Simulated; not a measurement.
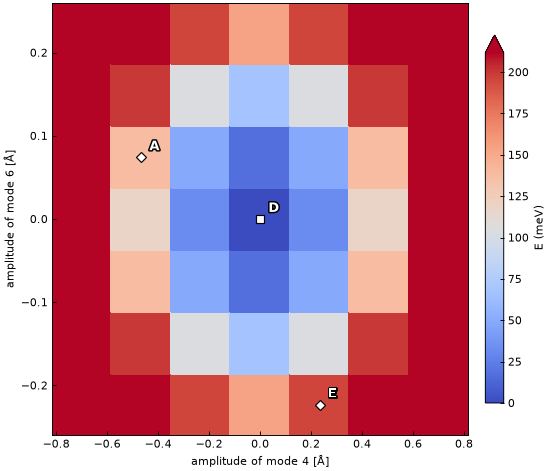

Sr (P6_3/mmc, No. 194; 2 atoms in the cell). The energy is mapped over two normal modes frozen in (zone-centre modes of the 2-atom cell of this scan). The first coordinate is: amplitude of mode 4 (43 cm⁻¹), largest displacement; the second: amplitude of mode 6 (97 cm⁻¹), largest displacement. Nothing is relaxed (the cell and all other modes fixed). The grid has 7 × 7 points; 16 points were computed and 33 follow by symmetry. Points are written as (first, second). Energies: meV per cell, counted from the lowest grid point. Level of theory: DFT PBEsol, scalar-relativistic, plane waves, PAW. Settings: cutoff 420 eV, k-mesh 12×12×8 in the order of the run's cell vectors, gaussian smearing 0.15 eV, no spin polarisation.

The picture shows one coloured cell a grid point, one colour for all values above the top of the scale, lettered points.

Question: Is D the lowest point of the computed grid?

Answer: Yes. D, at (0.000 Å, 0.000 Å), has the lowest energy of the grid.

Question: What kind of point is each of A, D: minimum, saddle, maximum or slope?

Answer: A: on a slope; D: minimum. (In these two coordinates alone; a stationary point may lie a little off the grid point.)

Question: Rank the lettered points by energy, lowest first.

Answer: D (0 meV), A (138 meV), E (195 meV).

Timing: the run behind this (2 atoms in its input) needed 7.2 min (wall time) on one thread of Arm Neoverse V2. Command: `dft run input.yaml --threads 1 --pin off --max-ram 2048MiB --backend cpu --events-out ev --progress --plain --runs-dir out`. The host was shared, so the time is rough. The program was a development build.
